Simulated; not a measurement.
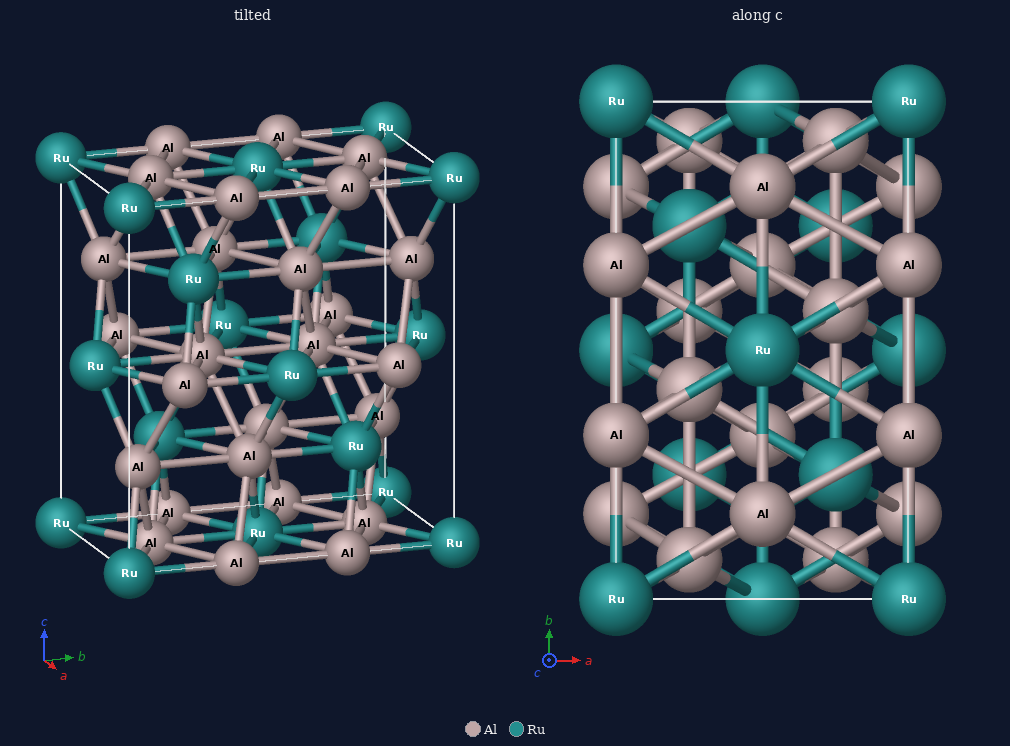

An orthographic ball-and-stick view of the structure, slightly off an axis and along the c axis. The parallelepiped is the conventional unit cell.

Al2Ru, space group Fddd (No. 70), a = 4.738 Å, b = 8.053 Å, c = 8.835 Å, α = 90.00°, β = 90.00°, γ = 90.00°. Starting structure: a structure listed in the Materials Project. Earlier steps of the study may have refined or changed the cell and positions. It went into a calculation with the program.

This one geometry was computed with an electronic-structure code (DFT, plane waves, PAW) at four levels of theory: PBE with spin-orbit coupling, LDA, r2SCAN and PBE.

Which level gives the highest pressure at this volume, and what does that say about its equilibrium volume?

Answer. Highest: PBE with spin-orbit coupling (0.0 GPa) and PBE (0.0 GPa), which points to the largest equilibrium volume. Lowest, with the smallest volume: LDA (-8.2 GPa). Levels within 0.5 GPa of each other can't be told apart.

How does the band gap change with the level of theory?

Answer. LDA: a gap of 0.06 eV, indirect; PBE with spin-orbit coupling: a gap of 0.08 eV, indirect; PBE: a gap of 0.08 eV, indirect; r2SCAN: a gap of 0.16 eV, indirect.

Collect the results in a table.

Answer.
| level | cutoff (eV) | k-mesh of the run's cell | gap (eV) | pressure (GPa) |
| --- | --- | --- | --- | --- |
| PBE with spin-orbit coupling | 420 | 10×10×10 | 0.08 | 0.0 |
| LDA | 420 | 10×10×10 | 0.06 | -8.2 |
| r2SCAN | 500 | 10×10×10 | 0.16 | -3.8 |
| PBE | 420 | 10×10×10 | 0.08 | 0.0 |

Gaps are taken on the k-mesh, the band path or extra points of each run.

Wall time of the runs with 6 atoms in the input: LDA single point, 3.4 min; r2SCAN single point, 4.3 min; PBE single point with spin-orbit coupling, 4.7 min; PBE single point, 5.8 min. They ran on one thread of AMD EPYC 7571 or Intel Xeon at 2.7 GHz. Launch command: `dft run input.yaml --threads 1 --pin off --max-ram 2560MiB --backend cpu --events-out ev --progress --plain --runs-dir out`. Each time covers all that its run computed. The hosts were shared, so the times are rough. The program was a development build.
